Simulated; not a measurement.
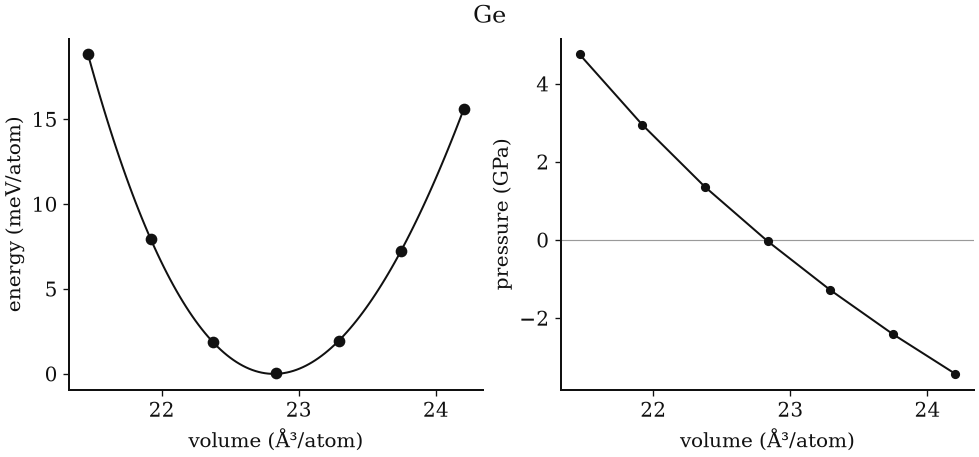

The picture above shows the energy and pressure against volume for Ge, space group P6_3/mmc (No. 194).

Cell as given: a = 3.998 Å, b = 3.998 Å, c = 6.599 Å, α = 90.00°, β = 90.00°, γ = 120.00°; 4 atoms.

How it was computed, with an electronic-structure code: all-electron LAPW DFT, no spin polarisation; energies at scaled volumes of the given cell, shape and fractions fixed, counted from the fit's minimum, third-order Birch-Murnaghan fit. Level: PBEsol.

- k mesh: 8×8×4
- occupations: Fermi–Dirac
- smearing width: 0.05 eV
- potentials: all electron LAPW, scalar relativistic
- program settings: basis error eV/atom 0.002

Give the values behind the plot as a table.

```json
{"volume (Å³/atom)": "21.46", "energy (meV/atom)": "18.82", "pressure (GPa)": "4.75"}
{"volume (Å³/atom)": "21.92", "energy (meV/atom)": "7.92", "pressure (GPa)": "2.95"}
{"volume (Å³/atom)": "22.38", "energy (meV/atom)": "1.86", "pressure (GPa)": "1.36"}
{"volume (Å³/atom)": "22.83", "energy (meV/atom)": "0.03", "pressure (GPa)": "-0.03"}
{"volume (Å³/atom)": "23.29", "energy (meV/atom)": "1.93", "pressure (GPa)": "-1.28"}
{"volume (Å³/atom)": "23.75", "energy (meV/atom)": "7.24", "pressure (GPa)": "-2.41"}
{"volume (Å³/atom)": "24.20", "energy (meV/atom)": "15.60", "pressure (GPa)": "-3.43"}
```

Caveats: the atomic fractions, and in a volume scan the shape, are frozen while scaling, which makes layered, chain and framework solids too stiff.

Cost: the PBEsol equation of state behind this (4 atoms in its input) took 2.3 min on 2 threads of Arm Neoverse V1. The host was shared with other jobs. The program was a development build.
